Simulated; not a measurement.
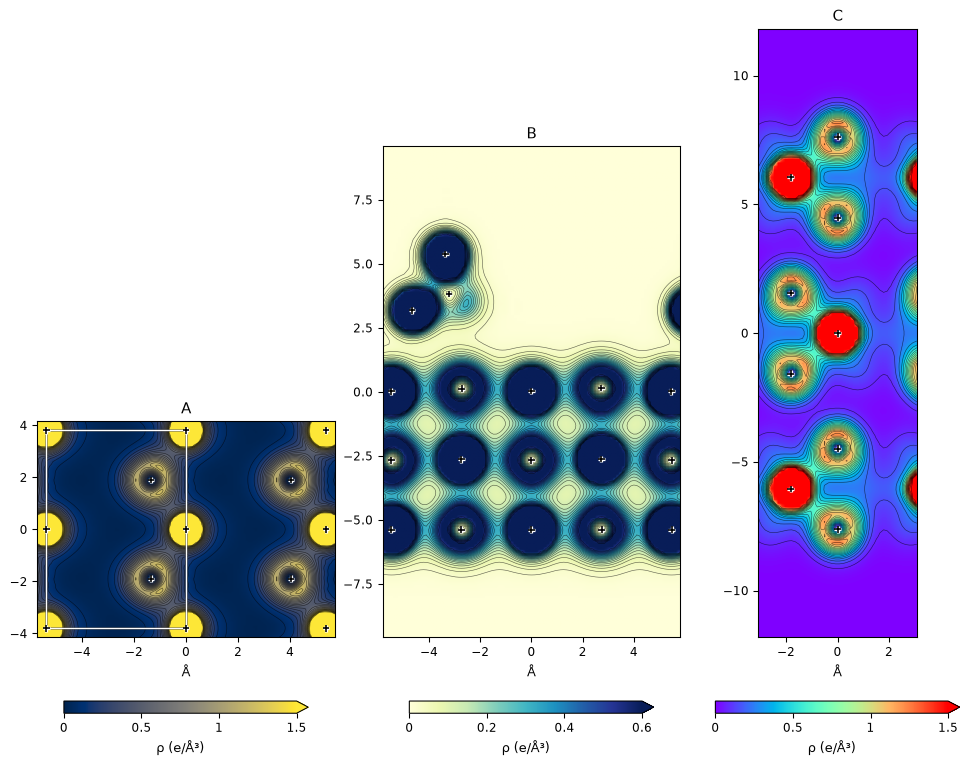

The valence pseudo-density of 3 systems, each on a plane through atoms (crosses mark nuclei in the plane).

Theory: DFT PBE+D3(BJ), scalar-relativistic, plane waves, PAW.

System 1: ZnS, the (011) plane of the conventional cell. Space group F-43m.

```
CELL_PARAMETERS angstrom
5.37521 0.00000 0.00000
0.00000 0.00000 -5.37521
0.00000 5.37521 0.00000
ATOMIC_POSITIONS crystal
Zn 0.50000 0.50000 0.00000
Zn 0.00000 0.50000 0.50000
Zn 0.00000 0.00000 0.00000
Zn 0.50000 0.00000 0.50000
S 0.75000 0.75000 0.25000
S 0.25000 0.75000 0.75000
S 0.25000 0.25000 0.25000
S 0.75000 0.25000 0.75000
```

System 2: MoS₂ (slab), the (110) plane of the calculation cell, a cut from vacuum to vacuum. Computed without spin polarisation.

```yaml
crystal:
  lattice:
    - [3.14935, 0.00000, 0.00000]
    - [-1.57468, 2.72742, 0.00000]
    - [0.00000, 0.00000, 32.22249]
  atoms:
    - { symbol: S, position: [0.66667, 0.33333, 0.26379] }
    - { symbol: Mo, position: [0.33333, 0.66667, 0.31239] }
    - { symbol: S, position: [0.66667, 0.33333, 0.36098] }
    - { symbol: S, position: [0.33333, 0.66667, 0.45140] }
    - { symbol: Mo, position: [0.66667, 0.33333, 0.50000] }
    - { symbol: S, position: [0.33333, 0.66667, 0.54859] }
    - { symbol: S, position: [0.66667, 0.33333, 0.63947] }
    - { symbol: Mo, position: [0.33333, 0.66667, 0.68811] }
    - { symbol: S, position: [0.66667, 0.33333, 0.73681] }
```

System 3: In₁₂SiP₁₂F₄ (slab), the (11̄0) plane of the calculation cell, a cut from vacuum to vacuum. 

Q: Which map belongs to which system?

A: Panel A is system 1, ZnS: the plane holds Zn and S. Zn–S (2.33 Å): ρ at the midpoint is about 0.52 e/Å³. Panel B is system 3, In₁₂SiP₁₂F₄: the plane holds In, P, Si and F. Si–F (1.58 Å): ρ is about 1.3 e/Å³ halfway. Panel C is system 2, MoS₂: the plane holds S and Mo. Mo–S (2.40 Å): ρ is about 0.61 e/Å³ halfway.

Wall-clock times: PBE+D3(BJ) cell relaxation (2 atoms), 3.5 s on 4 threads of Arm Neoverse V1; PBE+D3(BJ) relaxation (9 atoms), 11 s on 2 threads of Intel Xeon 6975P-C (Granite Rapids); PBE+D3(BJ) single point (29 atoms), 19 s on 4 threads of Intel Xeon 6975P-C (Granite Rapids). Launch command of the longest: `dft run input.yaml --threads 4 --pin off --max-ram 10240MiB --backend cpu --events-out ev --progress --plain --runs-dir out`. The times give a sense of scale, and aren't a controlled comparison. The hosts were shared with other jobs. The program was a development build.
